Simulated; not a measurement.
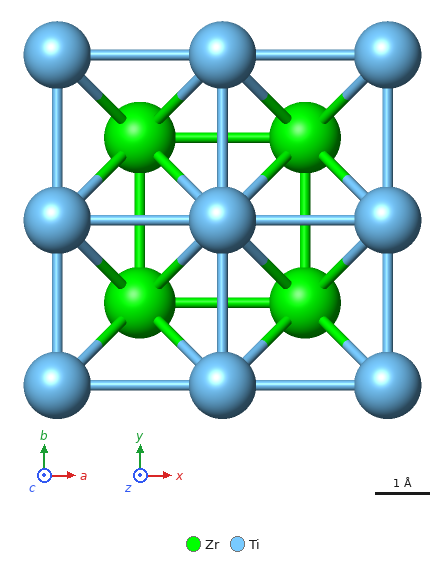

A scan of a crystal of ZrTi (P4/mmm): the cell is strained along y alone, with the atoms kept at their fractional coordinates. x, y and z are the Cartesian axes of the input. The picture shows the reference cell. Style: ball-and-stick. Shown: the cell of the calculation, repeated 2 × 2 × 2 with one cell outlined, along the c axis.

These are results of an electronic-structure code, DFT PBEsol, scalar-relativistic, plane waves, PAW, not measurements. (plane-wave cutoff 420 eV; k-point mesh 16 × 16 × 12; occupations gaussian; smearing width 0.15 eV; no spin polarisation). Energies (free energies at the smearing named) are counted from the cell as listed in its source, which wasn't relaxed.

```
CELL_PARAMETERS angstrom
3.11193 0.00000 0.00000
0.00000 3.11193 0.00000
0.00000 0.00000 4.19777
ATOMIC_POSITIONS crystal
Zr 0.50000 0.50000 0.50000
Ti 0.00000 0.00000 0.00000
```

Question: What energies does the calculation give (the strain: −0.1500, −0.0750, 0.0000, 0.0375, 0.1125)?

Answer:
```csv
strain,energy change (meV/atom)
−0.1500,177.1
−0.0750,17.6
0.0000,0.0
0.0375,31.1
0.1125,142.0
```

The lowest computed point lies at the strain 0.00 (0.0 meV/atom). The unrelaxed reference is under a pressure of −4.1 GPa, which tilts the curve. The distortion takes the space group from P4/mmm to Pmmm. At the strain −0.15 the cell of the drawing goes b 3.112 → 2.645 Å.

Run times: 5 of the runs behind this (PBEsol single point; inputs of 2 atoms) took 10 to 24 s of wall time each (median 19 s), on one thread (processor not recorded). The program was a development build.
